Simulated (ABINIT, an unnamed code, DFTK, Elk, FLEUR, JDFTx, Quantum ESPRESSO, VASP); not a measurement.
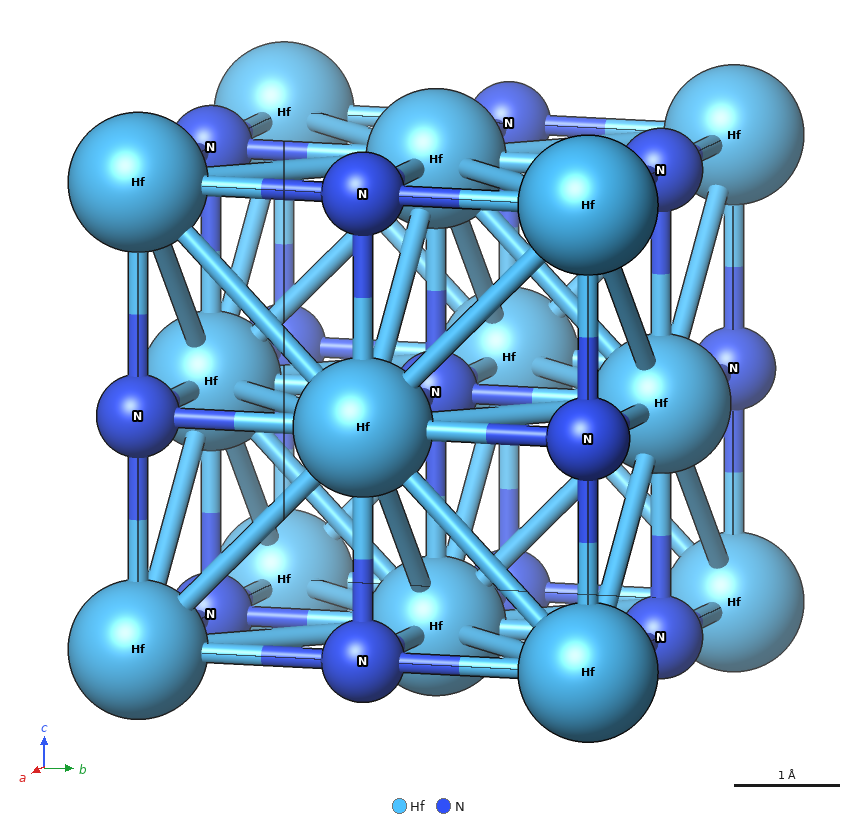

HfN, rock salt (NaCl type), space group Fm-3m (No. 225), a = 4.512 Å, b = 4.512 Å, c = 4.512 Å, α = 90.00°, β = 90.00°, γ = 90.00° (11.48 Å³/atom). Crystal structure, ball-and-stick style, seen slightly off an axis. Lines trace the edges of the conventional unit cell. The cell is a structure as deposited in the Crystallography Open Database.

The cell was scaled uniformly, at fixed shape and fractional positions, in eight programs or potential sets. Alike in all runs: functional PBE; k mesh 10 × 10 × 10 on the run's cell of 2 atoms; occupations fermi-dirac, width 0.05 eV; no spin polarisation; no spin-orbit coupling.

Energies from ABINIT (JTH PAW PBE v2.0):

| volume (Å³/atom) | E − E(lowest point) (meV/atom) |
| --- | --- |
| 10.793 | 66.42 |
| 11.023 | 35.41 |
| 11.252 | 14.67 |
| 11.482 | 3.15 |
| 11.712 | 0.00 |
| 11.941 | 4.31 |
| 12.171 | 15.39 |

What equilibrium volume and bulk modulus do these points give?

Answer. V0 = 11.69 Å³/atom (a0 = 4.539 Å), B0 = 269 GPa and B0′ = 4.3. V0 lies 1.8 % above the volume of the cell as given.

The same fit in all programs:

| program | V0 (Å³/atom) | a0 (Å) | B0 (GPa) | B0′ |
| --- | --- | --- | --- | --- |
| ABINIT (JTH PAW PBE v2.0) | 11.69 | 4.539 | 269 | 4.3 |
| DFTK (PseudoDojo 0.4.1 standard) | 11.73 | 4.544 | 266 | 4.3 |
| JDFTx (PseudoDojo 0.5 standard with smoothed tails) | 11.73 | 4.544 | 266 | 4.3 |
| unnamed-code LAPW (all-electron) | 11.76 | 4.548 | 263 | 4.3 |
| Elk (all-electron) | ? | ? | ? | ? |
| Quantum ESPRESSO (SSSP 1.3 efficiency) | 11.73 | 4.545 | 266 | 4.3 |
| FLEUR (all-electron) | 11.76 | 4.548 | 263 | 4.3 |
| VASP (PBE potentials, release 64 Hf_pv, N) | 11.66 | 4.535 | 270 | 4.3 |

Estimate the row of Elk (all-electron).

Answer. V0 = 11.76 Å³/atom, a0 = 4.548 Å, B0 = 263 GPa and B0′ = 4.2. The other rows span 11.66 to 11.76 Å³/atom and 263 to 270 GPa.

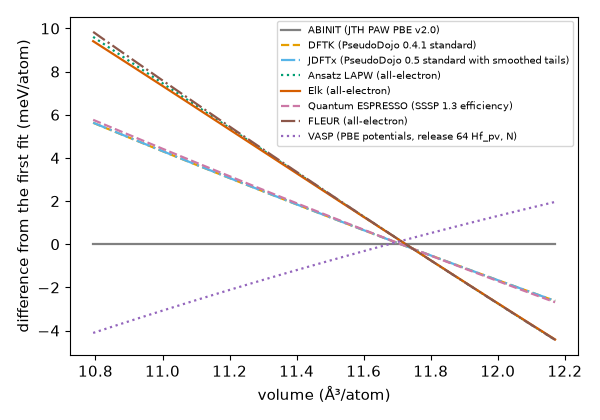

Each fitted curve, counted from its own minimum, less that of ABINIT (JTH PAW PBE v2.0). With one functional throughout, the spread comes from potentials, basis sets and numerical settings; B0′ is uncertain by a few tenths over so narrow a range.

Caveat: spin-orbit coupling is left out, which matters for Hf, if less for volumes and forces than for levels.

Wall-clock, with 2 atoms in the input: PBE equation of state in the unnamed code, 85 s on one thread. Time covers all that its run computed. The hosts were shared with other jobs. The unnamed code was a development build. The version of Quantum ESPRESSO was 7.5.
